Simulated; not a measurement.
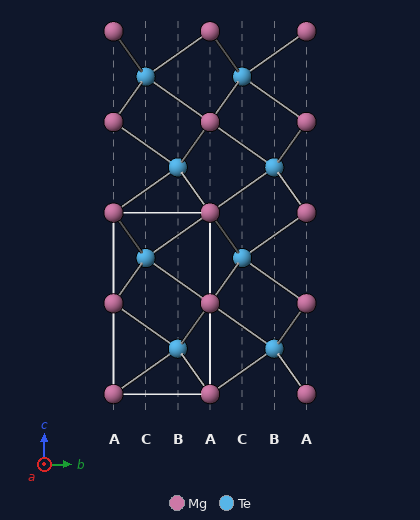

The picture looks along a close-packed row of the hexagonal mesh; c points upwards. The dashed lines mark the three columns A (0, 0), B (1/3, 2/3) and C (2/3, 1/3). The sequence starts with the first layer at or above the cell's origin.

System MgTe (space group P6_3/mmc, No. 194); source of the atomic positions: the input geometry of an electronic-structure calculation (not necessarily at equilibrium).

> Give the sequence of layers in one repeat, with element and column.

Mg(A) – Te(B) – Mg(A) – Te(C) (four layers in 6.86 Å).

> How are the Te layers alone stacked?

Te layers alone: BC, the hexagonal close-packed type.

> Which positions between or in the Te layers do the other atoms fill?

Mg: two octahedral sites, counted in one hexagonal cell.

Heights of the layers:

```csv
layer,atoms (column),height (Å),to next (Å)
1,Mg(A),0.00,1.72
2,Te(B),1.72,1.72
3,Mg(A),3.43,1.72
4,Te(C),5.15,1.72
```

Run time: the PBE single point behind this (16 atoms in its input) needed 2.5 s of wall time on 4 threads (processor not recorded). Launch command: `dft run input.yaml --threads 4 --pin off --max-ram 5120MiB --backend cpu --events-out ev --progress --plain --runs-dir out`. The program was a development build.
